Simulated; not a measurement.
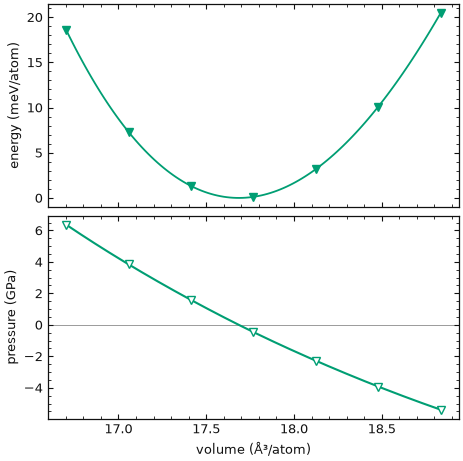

The picture above shows the energy and pressure against volume for SnO, space group P4/nmm (No. 129).

Cell as given: a = 3.814 Å, b = 3.814 Å, c = 4.887 Å, α = 90.00°, β = 90.00°, γ = 90.00°; 4 atoms.

How it was computed, with an electronic-structure code: plane-wave DFT, no spin polarisation; energies at scaled volumes of the given cell, shape and fractions fixed, counted from the fit's minimum, third-order Birch-Murnaghan fit. Level: r2SCAN.

- k mesh: 7×7×6
- occupations: Fermi–Dirac
- smearing width: 0.05 eV
- potentials: built-in PAW
- wave cutoff: 500 eV
- density cutoff: 2000 eV

Give the values behind the plot as a table.

```csv
volume (Å³/atom),energy (meV/atom),pressure (GPa)
16.70,18.54,6.36
17.06,7.28,3.84
17.41,1.32,1.58
17.77,0.12,-0.46
18.12,3.20,-2.28
18.48,10.11,-3.92
18.84,20.46,-5.39
```

Note: the atomic fractions, and in a volume scan the shape, are frozen while scaling, which makes layered, chain and framework solids too stiff.

Cost: the r2SCAN equation of state behind this (4 atoms in its input) took 77 s on 2 threads of Intel Xeon at 2.5 GHz (Skylake/Cascade Lake). The host was shared, and the program was a development build.
